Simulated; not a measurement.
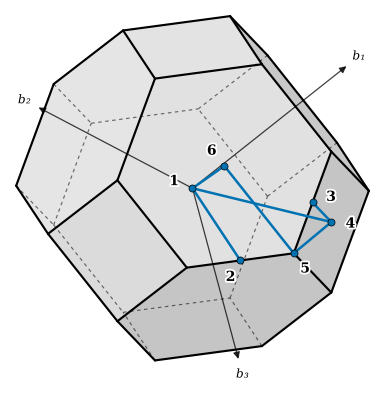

For TlF, the end point of a relaxation with DFT, r2SCAN+rVV10, plane waves, PAW: the first Brillouin zone of a face-centred cubic lattice (cF; extended symbol cF2) is drawn with its special points numbered. Geometry calculated from the standardised cell; symmetry tolerance 0.002 Å.

a = 5.513 Å, b = 5.513 Å, c = 5.513 Å, α = 90.00°, β = 90.00°, γ = 90.00°.

Labels and path follow the convention of Hinuma et al. (2017), as computed by seekpath; the arrows show the directions of the reciprocal primitive vectors b₁, b₂, b₃, in which coordinates are given.

Question: Give the label and coordinates of each numbered point.

Answer:
```
no.  label      coordinates
  1      Γ        (0, 0, 0)
  2      K  (3/8, 3/8, 3/4)
  3      U  (5/8, 1/4, 5/8)
  4      X    (1/2, 0, 1/2)
  5      W  (1/2, 1/4, 3/4)
  6      L  (1/2, 1/2, 1/2)
```

The r2SCAN+rVV10 relaxation behind this (2 atoms in its input) took 22 s (wall time) on 2 threads of Arm Neoverse V1. The host was shared with other jobs. The program was a development build.
